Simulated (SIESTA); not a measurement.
# A series of single points on Cu

System: Cu (Cmcm, 2 atoms in the cell).
Method: Kohn-Sham DFT of a periodic cell, PBEsol, PseudoDojo 0.4 standard, converted to PSML, no spin polarisation (SIESTA 5.4.2).

The 7 runs differ only in the geometry, by an even scaling of the cell at fixed fractional positions. The structure derives from a Materials Project entry.

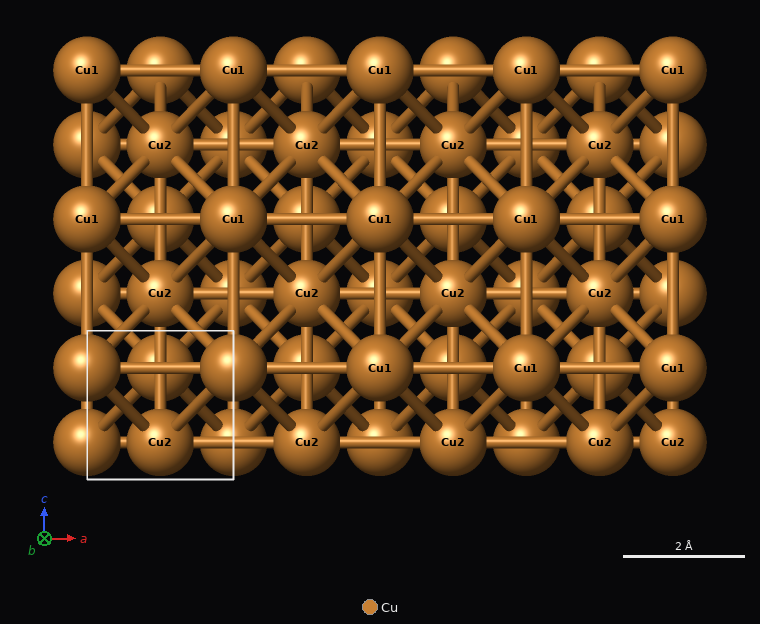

Figure 1. The structure of run 4 (ball-and-stick view of the cell 2 times as large as that of the calculation, set on its symmetry axes, repeated 4 × 1 × 3, along the b axis; atoms are numbered from 1 in the order of the input). An atom can appear more than once, as a periodic image.

**Input of run 4**
```
SystemName                      Cu
SystemLabel                     Cu
NumberOfSpecies                 1
NumberOfAtoms                   2
%block ChemicalSpeciesLabel
  1  29 Cu
%endblock ChemicalSpeciesLabel

LatticeConstant                 1.0 Ang
%block LatticeVectors
     1.2184636900    -3.9763780104     0.0000000000
     1.2184636900     3.9763780104     0.0000000000
     0.0000000000     0.0000000000     2.4754955235
%endblock LatticeVectors
AtomicCoordinatesFormat         Fractional
%block AtomicCoordinatesAndAtomicSpecies
     0.8661333500     0.1338666500     0.7500000000  1  Cu
     0.1338666500     0.8661333500     0.2500000000  1  Cu
%endblock AtomicCoordinatesAndAtomicSpecies

%block kgrid.MonkhorstPack
   11   0   0  0.0
    0  11   0  0.0
    0   0  11  0.0
%endblock kgrid.MonkhorstPack
XC.Functional                   GGA
XC.Authors                      PBEsol
PAO.BasisSize                   DZP
PAO.EnergyShift                 0.003 Ry
Mesh.Cutoff                     800 Ry
OccupationFunction              FD
ElectronicTemperature           0.05 eV
MaxSCFIterations                120
SCF.MustConverge                false
SCF.Mixer.Method                Pulay
SCF.Mixer.Weight                0.25
SCF.Mixer.History               8
SCF.DM.Tolerance                5.0e-05
SCF.H.Tolerance                 1.0e-03 eV
WriteForces                     true
Charge.Mulliken                 end
Charge.Hirshfeld                end
Charge.Voronoi                  end
SaveRho                         true
SaveElectrostaticPotential      true
%block PAO.Basis
  Cu 5
  n=3 0 2
    2.374 0.000
  n=4 0 2
    7.224 0.000
  n=3 1 2
    2.662 0.000
  n=4 1 1
    7.224
  n=3 2 2
    4.908 0.000
%endblock PAO.Basis
```

Command:
```bash
siesta Cu.fdf > Cu.out 2>&1
```

Run 3 has the same physical settings and fractional positions; its lattice vectors (Å) are:
```
   1.210286   -3.949690    0.000000
   1.210286    3.949690    0.000000
   0.000000    0.000000    2.458881
```

**Results, with one run withheld**

| run | volume per atom (Å³) | free energy per atom, from the lowest run given (meV) | pressure (GPa) |
| --- | --- | --- | --- |
| 1 | 11.274 | 14.38 | 9.02 |
| 2 | 11.514 | 4.17 | 4.76 |
| 3 | 11.754 | ? | ? |
| 4 | 11.994 | 0.00 | −1.84 |
| 5 | 12.234 | 5.13 | −4.92 |
| 6 | 12.474 | 14.39 | −7.33 |
| 7 | 12.714 | 27.01 | −9.47 |

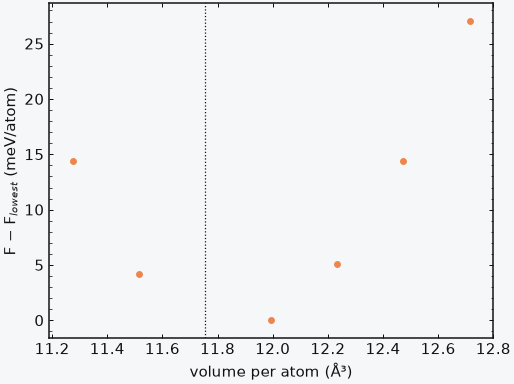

Figure 2. Free energy per atom of the runs given; the dotted line marks run 3.

Fit the runs given and predict run 3.

A cubic polynomial in V^(−2/3) (the Birch–Murnaghan form), fitted to the 6 runs given, misses them by at most 0.10 meV per atom. With x = V^(−2/3) − 0.19062 Å⁻², it reads F = 0.34816 − 1301.6 x + 3.5765e+05 x² + 6.3371e+05 x³ (meV per atom). At run 3 it gives −0.47 meV per atom, and the run itself gives −0.34. The slope of the fit gives a pressure −dF/dV of 1.28 GPa there, and the run prints 1.38 GPa. The two needn't agree exactly: the fit is approximate, and the printed stress is taken on a finite basis. The fit has its minimum at 11.846 Å³ per atom, where V d²F/dV² gives 161 GPa. Cell shape and fractional positions are held, so this is the stiffness under even scaling; the relaxed bulk modulus wasn't computed.

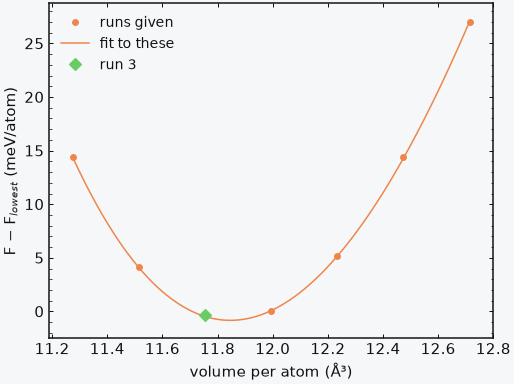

Figure 3. The fit and the withheld run.

**Some lines of the output (run 3)**
```
[...]
outcell: Cell volume (Ang**3)        :     23.5082
stepf: Fermi-Dirac step function
siesta: Etot    =    -10294.918059
siesta: FreeEng =    -10294.929942
        iscf     Eharris(eV)        E_KS(eV)     FreeEng(eV)     dDmax    Ef(eV) dHmax(eV)
siesta: E_KS(eV) =           -10309.6900
siesta: E_KS - E_eggbox =    -10309.6900
siesta: Etot    =    -10309.690021
siesta: FreeEng =    -10309.694010
siesta:         Fermi =      -2.461311
siesta: Cell volume =         23.508151 Ang**3
    Orbital volume contribution        =           1.616866 eV
```

Notes: Points of doubt noted for this run: mulliken charges of long orbitals. With a small basis of atomic orbitals these values can differ much from converged plane-wave results.

Cost: 7 timed runs behind this (PBEsol single point; inputs of 2 atoms) took 92 s to 2 min of wall time each (median 1.8 min), on one thread of Arm Neoverse V1. The hosts were shared, so the times are rough.
